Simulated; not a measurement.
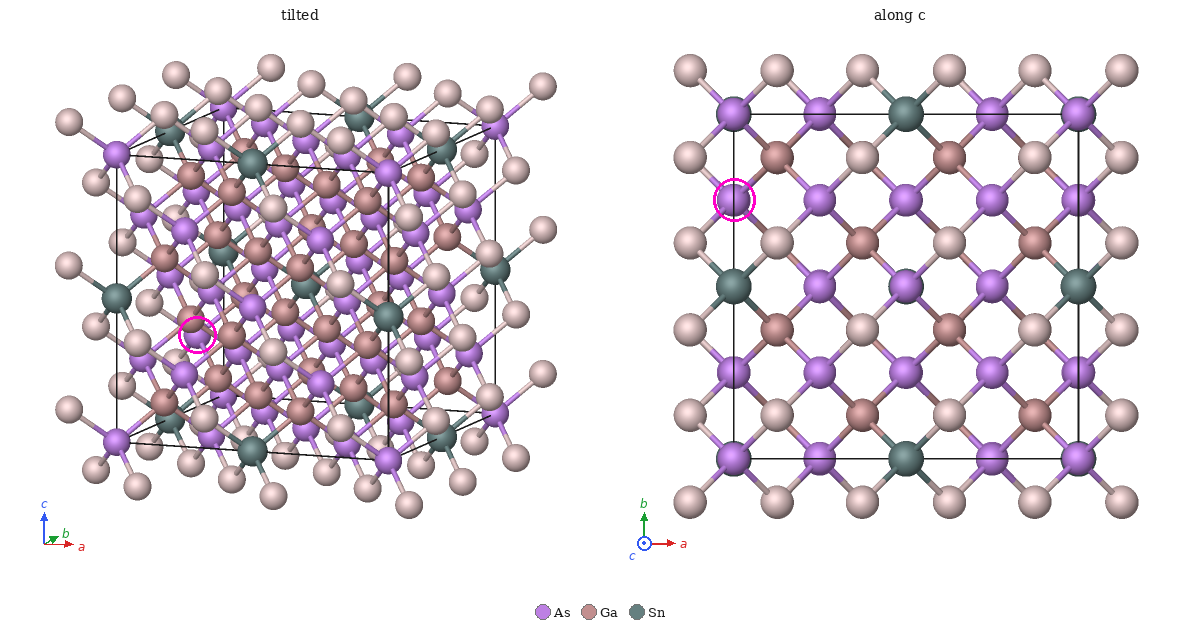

The image is a ball-and-stick drawing of a crystal, viewed slightly off an axis and along the c axis. The lines enclose the drawn cell (a repeat of the simulation cell); boundary atoms appear with their images. Atoms of adjacent cells appear where they bond to atoms in the box, in fainter colours.

The cell is given by a = 11.21 Å, b = 11.21 Å, c = 11.21 Å, α = 90.00°, β = 90.00°, γ = 90.00°.

The composition is Ga₈SnAs₇.

Question: Give the coordination environment of Sn.

Answer: Each Sn has four Ga in a tetrahedral arrangement at about 2.5 Å.

Question: Name the atom inside the ring and give its neighbours.

Answer: It is an arsenic atom, bonded to four Ga in a tetrahedral arrangement at about 2.4 Å.

Question: Does the bonding give isolated units, chains, sheets or a framework?

Answer: The bonds build a three-dimensional framework.

Provenance: a structure listed in the Materials Project, repeated into a supercell with a point defect put in. The atoms were relaxed in a fixed cell with DFT LDA, scalar-relativistic, plane waves, PAW.

Run time: the LDA relaxation behind this (16 atoms in its input) took 2 min (wall time) on 4 threads of Intel Xeon at 2.1 GHz (Emerald Rapids), with a peak memory of 1.5 GiB. The host was shared, so the time is rough. The program was a development build.
